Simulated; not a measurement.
## Single-point calculation of WN2

- system: WN2 (R-3m, 3 atoms in the cell)
- method: DFT r2SCAN, scalar-relativistic, plane waves, PAW

The structure derives from an entry of the Crystallography Open Database. The run did not end well.

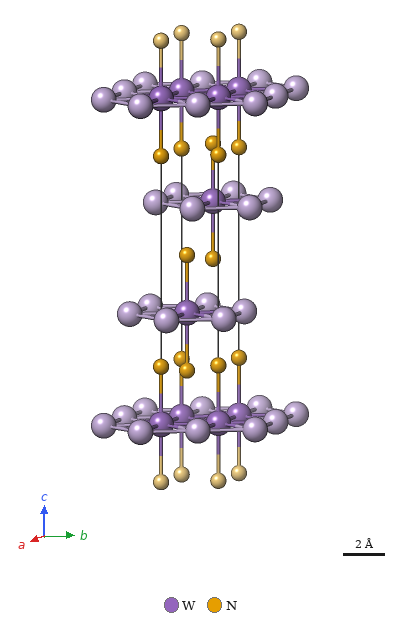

Figure 1. The structure as given in the input (ball-and-stick view of the cell 3 times as large as that of the calculation, set on its symmetry axes, seen slightly off an axis; neighbours outside the cell are drawn fainter).

**The input**
```yaml
crystal:
  lattice:
    - [1.4449992602, 0.8342707119, 5.46667]
    - [-1.4449992602, 0.8342707119, 5.46667]
    - [0.0, -1.6685414237, 5.46667]
  atoms:
    - { symbol: W, position: [0.0, 0.0, 0.0] }
    - { symbol: "N", position: [0.177, 0.177, 0.177] }
    - { symbol: "N", position: [0.823, 0.823, 0.823] }
basis:
  ecutwfc: 500
kpoints:
  mp_grid: { grid: [21, 21, 21] }
hamiltonian:
  xc: r2scan
scf:
  occupations: { method: gaussian, width: 0.15 }
output:
  forces: true
  stress: true
  eigenvalues: true
```

Run on 1 thread of an Arm (aarch64) CPU, shared host.

Run as:
```bash
dft run input.yaml --threads 1 --pin off --max-ram 1228MiB --backend cpu --events-out ev --progress --plain --runs-dir out
```

**Log**
```
basis.fft_grid_basis auto: the FFT boxes are laid along the combinations [[1, 0, -1], [0, 1, -1], [0, 0, 1]] of the cell's own vectors, 2.890, 2.890 and 5.716 Å long. The dense box has 24×24×45 points. Along the cell's own vectors, as sized, it would have 45×45×45, 3.52 times as many. Of the 12 symmetry operations that the crystal satisfies within crystal.symmetry.tolerance (time reversal apart; of a slab, those that keep its plane) the dense box along the cell's own vectors carries 12, and the one as laid loses 8 of those. basis.fft_grid_basis: typed keeps the cell's own vectors: state it where this run's energies or levels are differenced outside the engine with another run's, or held beside a run that keeps those vectors.
Engine: dft, aarch64-unknown-linux-gnu
Pseudopotentials: kind: paw
Pseudopotential: W, paw, valence charge 14, recommended cutoff 500 eV (meta_gga), W.paw
Pseudopotential: N, paw, valence charge 5, recommended cutoff 500 eV (meta_gga), N.paw
Functional definition: r2SCAN
  parameter k0 = 0.174
  parameter k1 = 0.065
  parameter a1 = 4.9479
  exchange = r2scan_x(k0 = k0, k1 = k1, a1 = a1)
  correlation = r2scan_c
Crystal: 3 atoms, lattice volume = 39.541 Å³
Basis set: ecut = 500 eV, 997 PW (Γ), FFT grids on a1−a3, a2−a3, a3, exchange–correlation on 96×96×180 points (64 copies of the dense FFT grid, shifted against one another)
Bands: 16, of which v1, the nominal top of the filled ones, is band 12 counted from 1 (11 counted from 0)
Symmetry: 12 space group operations
Space group: R-3m (ITA 166), of the structure as read, at distance tolerance 3.4e-5 Å
k-points: 891 of 9261
Non-local potential: W, projectors of the file, l = 0: 3, l = 1: 2, l = 2: 2, l = 3: 1
Non-local potential: N, projectors of the file, l = 0: 2, l = 1: 2, l = 2: 1
PAW form: soft (Blöchl's): semilocal exchange-correlation on the pseudo side does not see the compensation charge
PAW frozen core: W, regenerated for the run's functional (the file was generated under x = pbe(κ = 0.804, μ = 0.2195149727645171), c = pbe(β = 0.06672455060314922))
PAW frozen core: N, regenerated for the run's functional (the file was generated under x = pbe(κ = 0.804, μ = 0.2195149727645171), c = pbe(β = 0.06672455060314922))
PAW one-centre angular grid: W, 590 points (default); XC on 160 Gauss nodes
PAW one-centre angular grid: N, 302 points (default); XC on 160 Gauss nodes
Initial density: superposition of atomic densities (neutral atoms: chi_scale 0, normalization atom), corrected by the library's trained network
Initial wavefunctions: pseudopotential atomic-orbital guess
Functional: x = r2scan, c = r2scan; τ floored in thin density (d = 2e-4 eV/Å³)
SCF iter   1: F=—  HF=-11157.911151 eV  |F-HF|=—  |Δ(HF+E_count)|=         —  Δρ=1.25e-2  dr2=8.57e-2  dr2_τ=4.60e-2  ethr=1.77e-3  ⟨swp⟩=5.1  Hψ=63226  notcnv=0
preconditioner: auto → none  [metal: Δε(μ)=0.002 eV  Ē_g=8.620 eV  σ=0.150 eV  W_gap=0.01  n_scr=4 (ndim 8)  ℏωp=23.6 eV  f_vac=0.000  D(μ)=1.88/eV (n_scr^D=16)  sad-step TF]
SCF iter   2: F=—  HF=-11157.917441 eV  |F-HF|=—  |Δ(HF+E_count)|=   6.29e-3  Δρ=6.18e-3  dr2=9.81e-3  dr2_τ=2.90e-3  ethr=3.57e-4  ⟨swp⟩=1.0  Hψ=21386  notcnv=0
SCF iter   3: F=—  HF=-11157.923911 eV  |F-HF|=—  |Δ(HF+E_count)|=   6.47e-3  Δρ=7.46e-3  dr2=7.83e-2  dr2_τ=2.88e-3  ethr=4.09e-5  ⟨swp⟩=2.4  Hψ=22065  notcnv=0  recentre
SCF iter   4: F=—  HF=-11157.918029 eV  |F-HF|=—  |Δ(HF+E_count)|=   5.88e-3  Δρ=2.87e-3  dr2=5.08e-3  dr2_τ=2.68e-4  ethr=4.09e-5  ⟨swp⟩=2.1  Hψ=18762  notcnv=0
SCF iter   5: F=—  HF=-11157.917792 eV  |F-HF|=—  |Δ(HF+E_count)|=   2.37e-4  Δρ=3.70e-4  dr2=3.68e-5  dr2_τ=3.16e-6  ethr=2.11e-5  ⟨swp⟩=1.0  Hψ=21312  notcnv=0
SCF iter   6: F=—  HF=-11157.917798 eV  |F-HF|=—  |Δ(HF+E_count)|=   6.24e-6  Δρ=9.61e-5  dr2=1.58e-6  dr2_τ=2.83e-7  ethr=1.54e-7  ⟨swp⟩=2.6  Hψ=22932  notcnv=0
SCF iter   7: F=—  HF=-11157.917800 eV  |F-HF|=—  |Δ(HF+E_count)|=   1.85e-6  Δρ=2.04e-5  dr2=2.30e-7  dr2_τ=1.92e-8  ethr=6.57e-9  ⟨swp⟩=2.1  Hψ=23511  notcnv=0
```

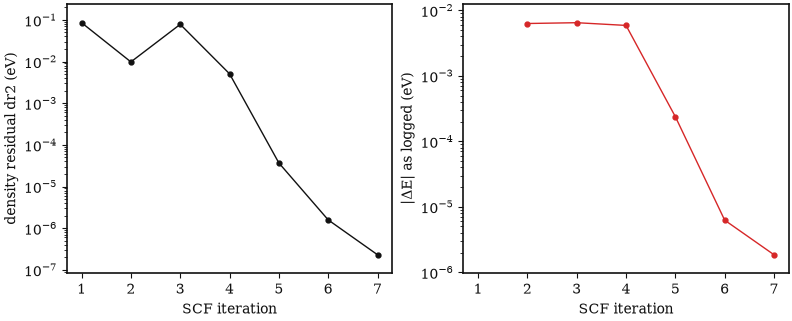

Figure 2. Convergence of the self-consistent field: density residual dr2 and size of the energy change against the SCF iteration. The run ended after 7 iterations.

**What the run reported**

- outcome: stopped at the time limit
- space group (tolerance 0.01 Å): R-3m (166)
- wall time: 50 s
- peak memory: 0.05 GiB

**Diagnosis**

The run was cut off by its time limit, so the output is incomplete.
